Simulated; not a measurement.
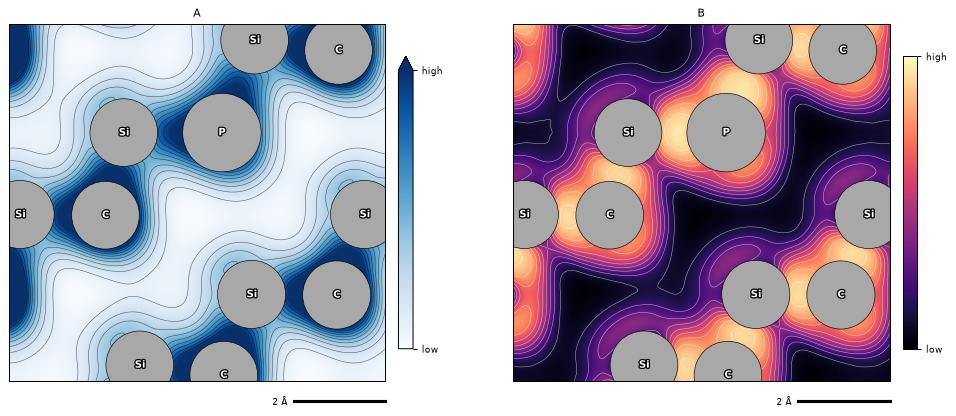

Si16PC15 (cell with a defect): 2 fields on the (011̄) plane of the calculation cell, with unlabelled colour scales. Grey discs cover the atomic cores.

Spin-polarised.

Computed with an electronic-structure code, DFT PBEsol, scalar-relativistic, plane waves, PAW.

**Which field does each panel show? The fields are: electron localisation function and valence pseudo-density.**

Panel A: valence pseudo-density. Panel B: electron localisation function. From the grid: Si–C (1.85 Å): the density is about 0.92 e/Å³ at the midpoint; the ELF peaks at about 0.90 between the atoms. Si–P (2.15 Å): ρ at the midpoint is about 0.81 e/Å³; the ELF peaks at about 0.95 between the atoms.

A run of the PBEsol relaxation behind this (32 atoms in its input) took 15 s of wall time on 8 threads of AMD EPYC 7B13 (Zen 3), with a peak memory of 1 GiB. The host was shared, so the time is rough. The program was a development build.
